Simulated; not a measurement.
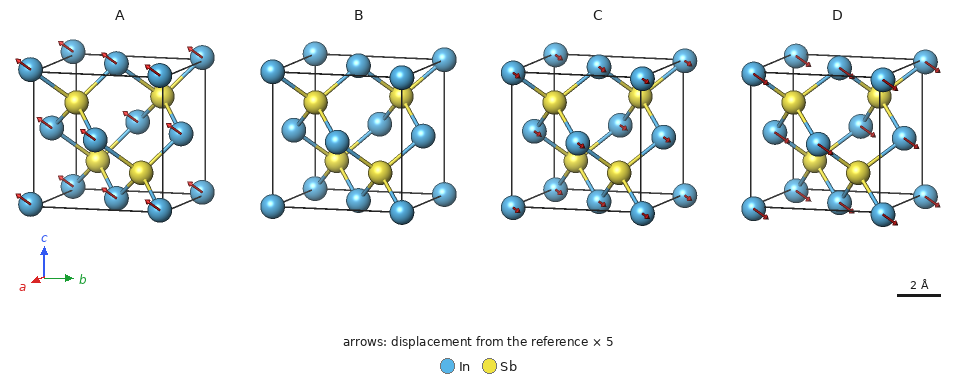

A crystal of InSb (F-43m): the whole In sublattice is shifted rigidly, towards the nearest copy of atom 2 (Sb) at 2.805 Å, all else fixed. The picture is a ball-and-stick view of the conventional cell (4 times the calculation's cell), seen slightly off an axis. Red arrows: displacements from the reference. Lengths and directions refer to the drawn axes.

These are results of DFT PBEsol, scalar-relativistic, plane waves, PAW, not measurements. Set-up: plane-wave cutoff 420 eV; k-point mesh 12 × 12 × 12; occupations gaussian; smearing width 0.15 eV; no spin polarisation. Energies (free energies at the smearing named) are counted from the cell as listed in its source, which wasn't relaxed.

Question: Rank the frames from lowest to highest energy.

Answer: Lowest first: B (the displacement 0.00 Å, 0.0 meV/cell), C (the displacement 0.10 Å, 38.1 meV/cell), A (the displacement −0.20 Å, 111.1 meV/cell), D (the displacement 0.20 Å, 168.9 meV/cell). Over the whole scan: of the computed points the lowest is at the displacement 0.00 Å, 0.0 meV/cell. At the ends of the scan the energy is 111.1 meV/cell (−0.20 Å) and 168.9 meV/cell (0.20 Å). The curvature at zero is about 6.9 eV/Å² per cell. The well is lopsided: at ±0.200 Å the energy is 1.5 times higher on the positive side. At the highest point the shortest interatomic distance is 2.60 Å, against 2.81 Å in the reference. The distortion takes the space group from F-43m to R3m.

Cost: 10 of the runs behind this (PBEsol single point; inputs of 2 atoms) needed 9.3 to 28 s of wall time each (median 23 s), on one thread of Intel Xeon at 2.7 GHz or virtual AMD Turin (Zen 5). Launch command: `dft run input.yaml --threads 1 --pin off --max-ram 2560MiB --backend cpu --events-out ev --progress --plain --runs-dir out`. The hosts were shared with other jobs. The program was a development build.
